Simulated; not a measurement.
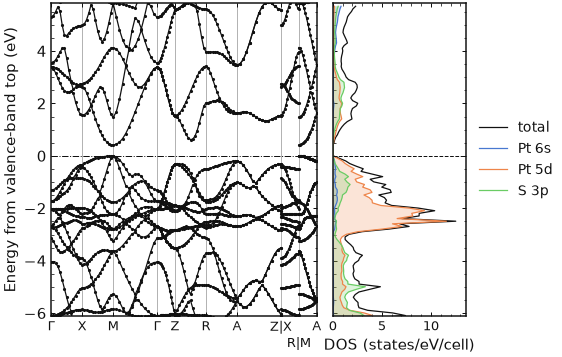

Band structure and density of states. Energies are counted from the top of the valence band. The partial curves are projected on Löwdin-orthogonalised atomic shells.

System: PtS, space group P4_2/mmc (No. 131), 4 atoms in the cell; a = 3.53 Å, b = 3.53 Å, c = 6.11 Å, α = 90.00°, β = 90.00°, γ = 90.00°.

DFT PBE, scalar-relativistic, plane waves, PAW, no spin polarisation, 10×10×6 k mesh, 420 eV cutoff, Gaussian smearing of 0.02 eV.

### Read off the fundamental gap and say whether it is direct.

The bands leave a gap. The gap along this path is 0.42 eV and direct: both edges lie at M.

### What are the direct gaps at X, Γ and A?

The direct gaps are 1.88 eV at X, 4.70 eV at Γ and 1.83 eV at A.

### Where is the tallest peak in the window, and which states make it?

The tallest peak in the window is at −2.5 eV; by projected weight it is Pt 5d almost alone.

### How much do the top valence band and the lowest conduction band disperse along the path?

The top valence band spans 1.5 eV and the lowest conduction band 3.0 eV.

### Which states form the band edges?

By projected weight, the top eV of the valence band is Pt 5d (65 %) and S 3p (25 %); the bottom eV of the conduction band is Pt 5d (55 %) and S 3p (30 %).

Spin-orbit coupling is left out, which matters for Pt.

Timing: a run of the PBE single point behind this (4 atoms in its input) took 60 s (wall time) on one thread of Arm Neoverse V2, with a peak memory of 0.51 GiB. Command: `dft run input.yaml --threads 1 --pin off --max-ram 2560MiB --backend cpu --events-out ev --progress --plain --runs-dir out`. The host was shared, so the time is rough. The program was a development build.
